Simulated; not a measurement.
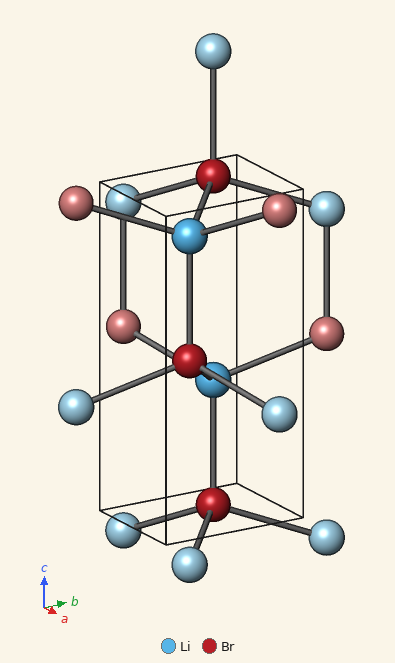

Drawn in the ball-and-stick manner and seen slightly off an axis. The frame is the simulation cell; atoms at its boundary are shown with their periodic copies. The bonded neighbours beyond the faces are included, in fainter colours.

Input deck:
```yaml
crystal:
  lattice:
    - [4.1569453501, 0.0, 0.0]
    - [-2.0784726751, 3.6000202753, 0.0]
    - [0.0, 0.0, 6.6891840701]
  atoms:
    - { symbol: Li, position: [0.6666666667, 0.3333333333, 0.8771944138] }
    - { symbol: Li, position: [0.3333333333, 0.6666666667, 0.3771944138] }
    - { symbol: Br, position: [0.6666666667, 0.3333333333, 0.4978035862] }
    - { symbol: Br, position: [0.3333333333, 0.6666666667, 0.9978035862] }
kpoints:
  mp_grid: { grid: [6, 6, 4] }
  band_path:
    path:
      - [0.0, 0.0, 0.0]
      - [0.5, 0.0, 0.0]
      - [0.3333333333, 0.3333333333, 0.0]
      - [0.0, 0.0, 0.5]
      - [0.5, 0.0, 0.5]
      - [0.3333333333, 0.3333333333, 0.5]
    npoints: 1
hamiltonian:
  xc: hse06
scf:
  occupations: { method: fixed }
  n_extra_bands: 5
output:
  forces: true
  stress: true
  eigenvalues: true
  write_density: true
  write_potential: true
  elf: true
  volumetric_format: npy
```

Level of theory: DFT, HSE06, plane waves, PAW. Settings were wavefunction cutoff 420 eV, Brillouin-zone sampling on a 6×6×4 mesh, no spin polarisation.

### What does the calculation say: metal or gapped?

An insulator at this level, with a gap of 6.15 eV, direct.

### Give the pressure and its sign.

The computed pressure is 0.1 GPa, close to zero.

The structure was taken from a structure listed in the Materials Project. Earlier steps of the study may have refined or changed the cell and positions. It went into a calculation with the program.

Cost: the HSE06 single point behind this (4 atoms in its input) took 82 s of wall time on one NVIDIA H100 GPU, with 2 threads of AMD EPYC 7R13 (Zen 3). The host was shared with other jobs. The program was a development build.
